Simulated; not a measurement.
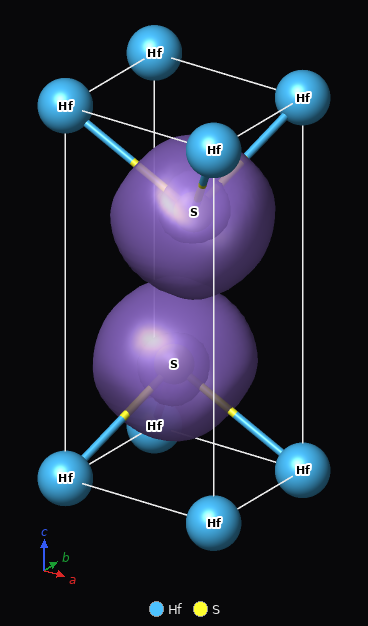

Figure. HfS$_{2}$. Isosurface of the ELF at 0.7 (purple), seen slightly off an axis. Only the valence region is drawn (cores and ρ < 0.01 e/Å³ removed). Sticks mark near contacts.

Space group P-3m1; a structure from a database of computed crystals, not necessarily the ambient phase.

Computed with an electronic-structure code, DFT PBE+D3(BJ), scalar-relativistic, plane waves, PAW.

In a PAW calculation such maps are meaningful between the atoms, not at the nuclei.

```
Hf S
1.0
     3.60635    0.00000    0.00000
    -1.80317    3.12319    0.00000
     0.00000    0.00000    5.77011
Hf S
1 2
Direct
  0.00000 0.00000 0.00000
  0.66667 0.33333 0.74765
  0.33333 0.66667 0.25235
```

Identify the bonds, lone pairs and shells in this picture.

The ELF exceeds this value in two regions wrapped around S (the valence shell of each), counted in one cell of 3 atoms. Regions shared between cells count once. Along the contacts the grid gives the following. Hf–S (2.54 Å): the ELF peaks at about 0.85 in the valence shell of S, 0.8 Å from its nucleus, and is about 0.40 at the midpoint.

Run time: the run behind this (3 atoms in its input) took 4.4 s of wall time on 2 threads of Intel Xeon at 2.7 GHz, with a peak memory of 0.41 GiB. Launch command: `dft run input.yaml --threads 2 --pin off --max-ram 5120MiB --backend cpu --events-out ev --progress --plain --runs-dir out`. The host was shared with other jobs. The program was a development build.
